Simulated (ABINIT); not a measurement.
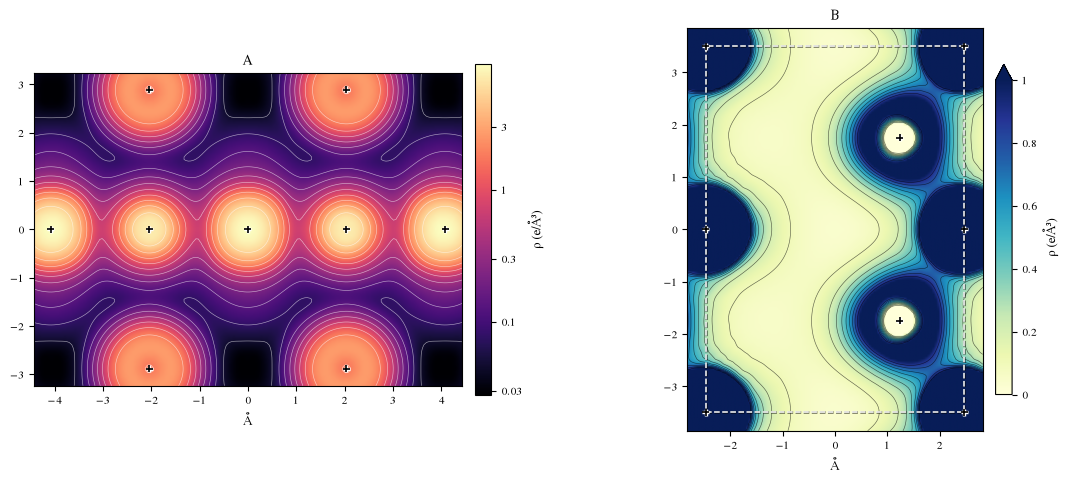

The valence charge density (pseudo) of 2 systems, each on a plane through atoms (crosses mark nuclei in the plane).

Computed with Kohn-Sham DFT of a periodic cell, LDA, JTH PAW LDA v2.0 in ABINIT.

System 1: MnS, the (110) plane of the conventional cell. Space group F-43m; a cell that goes back to a database of computed crystals (as listed there, or changed since), not necessarily the ambient phase; computed pressure about −8 GPa in this cell; spin-polarised.

```yaml
crystal:
  lattice:
    - [4.94693, 0.00000, 0.00000]
    - [0.00000, 0.00000, -4.94693]
    - [0.00000, 4.94693, 0.00000]
  atoms:
    - { symbol: Mn, position: [0.50000, 0.50000, 0.00000] }
    - { symbol: Mn, position: [0.00000, 0.50000, 0.50000] }
    - { symbol: Mn, position: [0.00000, 0.00000, 0.00000] }
    - { symbol: Mn, position: [0.50000, 0.00000, 0.50000] }
    - { symbol: S, position: [0.75000, 0.75000, 0.25000] }
    - { symbol: S, position: [0.25000, 0.75000, 0.75000] }
    - { symbol: S, position: [0.25000, 0.25000, 0.25000] }
    - { symbol: S, position: [0.75000, 0.25000, 0.75000] }
```

System 2: SrMoO3, the (101) plane of the conventional cell. Space group Pm-3m; a cell that goes back to a database of computed crystals (as listed there, or changed since), not necessarily the ambient phase; computed pressure about −19 GPa in this cell.

Q: Match each panel to its system.

A: Panel A is system 2, SrMoO3: the plane holds Mo, Sr and O. Mo–O (2.04 Å): ρ at the midpoint is about 0.71 e/Å³. Panel B is system 1, MnS: the plane holds Mn and S. Mn–S (2.14 Å): ρ is about 0.77 e/Å³ halfway.

Time and hardware: of two timed runs behind this (LDA single point; inputs of 2 to 5 atoms), the shorter needed 11 s of wall time and the longer 42 s, on one thread of Arm Neoverse V1. Launch command: `abinit run.abi > log 2>&1`. The hosts were shared with other jobs, which can slow a run.
